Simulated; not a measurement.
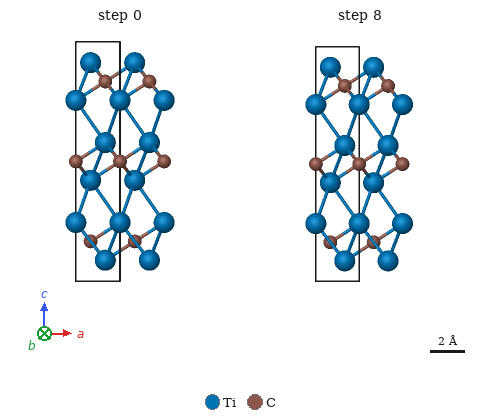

The structure of crystalline Ti2C (set up in R-3m) before (left) and after (right) a relaxation, at one scale.

Style: ball-and-stick. Shown: the conventional cell (3 times the calculation's cell), repeated 2 × 1 × 1 with one cell outlined, along the b axis. Lengths and directions refer to the drawn axes.

Case: relaxed under LDA.

Level of theory: DFT LDA, scalar-relativistic, plane waves, PAW.

Input file:
```yaml
crystal:
  lattice:
    - [1.5419685247, 0.8902559428, 4.8388274589]
    - [-1.5419685247, 0.8902559428, 4.8388274589]
    - [0.0, -1.7805118856, 4.8388274589]
  atoms:
    - { symbol: Ti, position: [0.2453063281, 0.2453063281, 0.2453063281] }
    - { symbol: Ti, position: [0.7546936719, 0.7546936719, 0.7546936719] }
    - { symbol: C, position: [0.5, 0.5, 0.5] }
basis:
  ecutwfc: 420
kpoints:
  mp_grid: { grid: [18, 18, 18] }
hamiltonian:
  xc: lda
scf:
  occupations: { method: fermi_dirac, width: 0.15 }
output:
  forces: true
  stress: true
  eigenvalues: true
relax:
  adjacent_minimum: "off"
  f_tol: 0.001
  max_steps: 60
  cell: { stress_tol: 0.01 }
```

Command:
```bash
dft run input.yaml --threads 1 --pin off --max-ram 3072MiB --backend cpu --events-out ev --progress --plain --runs-dir out
```

> What changed between the two?

Over 6 accepted moves (8 points after the start) the energy falls by 67.6 meV per cell of the calculation. Largest force component: 0.4 eV/Å at the start, under 0.0001 eV/Å at the end. Pressure: −9.74 GPa at the start and 0.00 GPa at the end. At 2 points the geometry stayed and the basis and grid were re-selected for the new cell (energy shift of 2.1 meV per cell of the calculation at most each time). The largest moves relative to the cell, 0.012 Å, are those of Ti1 and Ti2. Ti2 goes along −c. C stays in place. Cell: a = b 3.084 → 3.028 Å (−1.8 %), c 14.516 → 14.197 Å (−2.2 %). Volume −5.7 %. Among the contacts that change: Ti1–Ti2 3.115 → 3.030 Å, Ti1–Ti1 3.084 → 3.028 Å, Ti1–Ti2 (another image) 2.895 → 2.855 Å, Ti1–C3 2.115 → 2.081 Å. The space group stays R-3m (No. 166).

A run of the LDA cell relaxation behind this (3 atoms in its input) took 1.7 min of wall time on one thread of Intel Xeon 6975P-C (Granite Rapids), with a peak memory of 0.76 GiB. The host was shared, so the time is rough. The program was a development build.
